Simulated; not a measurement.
Structure data:

```cif
data_structure
_symmetry_space_group_name_H-M 'P 1'
_symmetry_Int_Tables_number 1
_cell_length_a 5.5843
_cell_length_b 5.5843
_cell_length_c 5.5843
_cell_angle_alpha 90.000
_cell_angle_beta 90.000
_cell_angle_gamma 90.000
_cell_volume 174.15
loop_
_atom_site_label
_atom_site_type_symbol
_atom_site_fract_x
_atom_site_fract_y
_atom_site_fract_z
_atom_site_occupancy
Pb1 Pb 0.00000 0.00000 0.00000 1
F1 F 0.25000 0.75000 0.75000 1
F2 F 0.25000 0.25000 0.75000 1
Pb2 Pb 0.00000 0.50000 0.50000 1
F3 F 0.25000 0.25000 0.25000 1
F4 F 0.25000 0.75000 0.25000 1
Pb3 Pb 0.50000 0.00000 0.50000 1
F5 F 0.75000 0.75000 0.25000 1
F6 F 0.75000 0.25000 0.25000 1
Pb4 Pb 0.50000 0.50000 0.00000 1
F7 F 0.75000 0.25000 0.75000 1
F8 F 0.75000 0.75000 0.75000 1
```

> What crystal do these data define?

It has the composition PbF2. The lattice is face-centred cubic and the space group Fm-3m (No. 225). Prototype: fluorite (CaF₂ type). Atoms per cell: 12 (4 Pb, 8 F). Pb bonds to eight F in a cubic arrangement at 2.42 Å. F bonds to four Pb in a tetrahedral arrangement at 2.42 Å. The bonds build a three-dimensional framework.

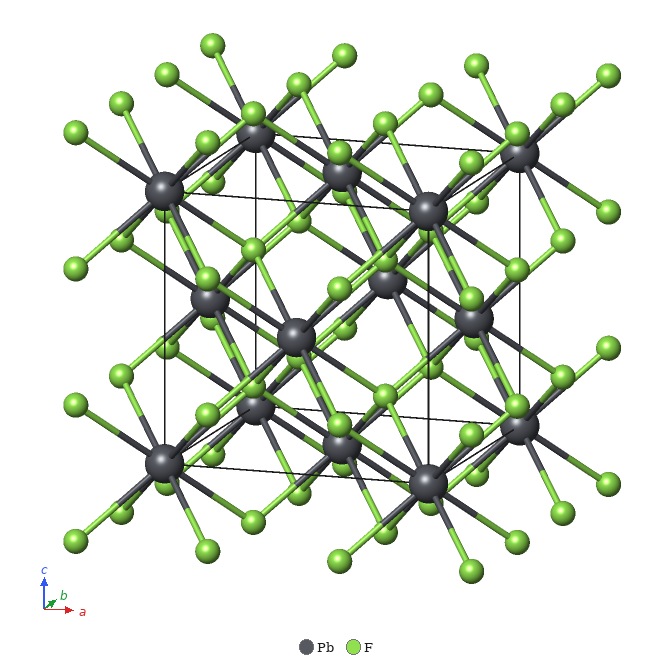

A ball-and-stick rendering, viewed slightly off an axis. The conventional unit cell is outlined; an atom on or near a face, edge or corner is repeated at each equivalent position. The first bonded neighbours in the surrounding cells are also shown.

The cell started as a structure as deposited in the Crystallography Open Database. The cell was then strained or its atoms displaced on purpose. It was run through an electronic-structure code as a DFT input.

The PBE+D3(BJ) phonon run behind this took 80 s (wall time) on one thread of Arm Neoverse N1, with a peak memory of 0.6 GiB. Launch command: `dft run input.yaml --threads 1 --pin off --max-ram 1228MiB --backend cpu --events-out ev --progress --plain --runs-dir out`. The host was shared with other jobs. The program was a development build.
